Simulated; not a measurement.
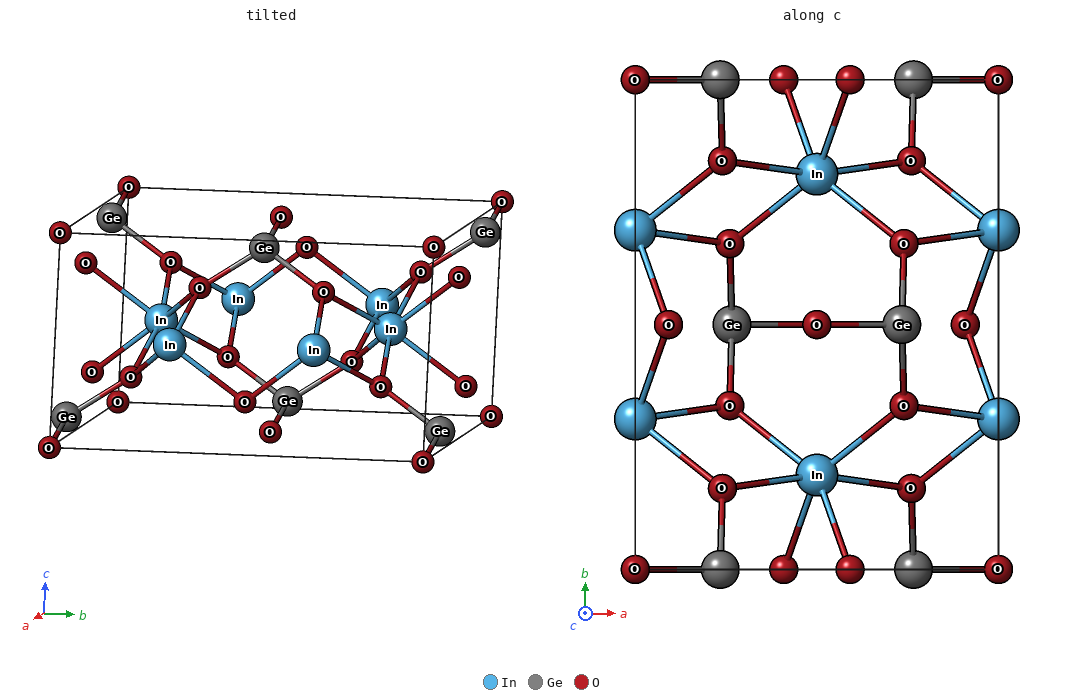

Crystal structure, ball-and-stick style, seen slightly off an axis and along the c axis. The parallelepiped is the conventional unit cell.

In$_{2}$Ge$_{2}$O$_{7}$, space group C2/m (No. 12), a = 6.701 Å, b = 8.823 Å, c = 4.944 Å, α = 90.00°, β = 102.47°, γ = 90.00°. The structure was taken from a structure listed in the Materials Project. Earlier steps of the study, as a rule a relaxation of our own, may have changed the cell and positions, so they can lie some per cent off the listed ones. It went into a calculation with the program.

This one geometry was computed with an electronic-structure code (DFT, plane waves, PAW) at five levels of theory: PBE0, HSE06, PBE, r2SCAN and PBE with spin-orbit coupling. It was relaxed beforehand with r2SCAN.

> Which level gives the highest pressure at this volume, and what does that say about its equilibrium volume?

Highest: PBE (6.6 GPa) and PBE with spin-orbit coupling (6.6 GPa), which points to the largest equilibrium volume. Lowest, with the smallest volume: PBE0 (-0.6 GPa) and HSE06 (-0.4 GPa). Levels within 0.5 GPa of each other can't be told apart.

> How does the band gap change with the level of theory?

PBE: a gap of 2.13 eV, direct; PBE with spin-orbit coupling: a gap of 2.14 eV, direct; r2SCAN: a gap of 2.75 eV, direct; HSE06: a gap of 3.87 eV, direct; PBE0: a gap of 4.58 eV, direct.

> Collect the results in a table.

| level | cutoff (eV) | k-mesh of the run's cell | gap (eV) | pressure (GPa) |
| --- | --- | --- | --- | --- |
| PBE0 | 420 | 4×4×4 | 4.58 | -0.6 |
| HSE06 | 420 | 4×4×4 | 3.87 | -0.4 |
| PBE | 420 | 6×6×6 | 2.13 | 6.6 |
| r2SCAN | 500 | 6×6×6 | 2.75 | 0.0 |
| PBE with spin-orbit coupling | 420 | 6×6×6 | 2.14 | 6.6 |

Gaps are taken on the k-mesh, the band path or extra points of each run.

Time and hardware: 5 timed runs behind this (inputs of 11 atoms) took 5 to 77 s of wall time each (median 17 s), on one NVIDIA H100 GPU, with 2 threads of AMD EPYC 7R13 (Zen 3). Of these: r2SCAN single point, 5 s; PBE band structure, 8.4 s; HSE06 single point, 62 s; PBE0 single point, 77 s. This isn't a like-for-like benchmark. The hosts were shared with other jobs. The program was a development build.
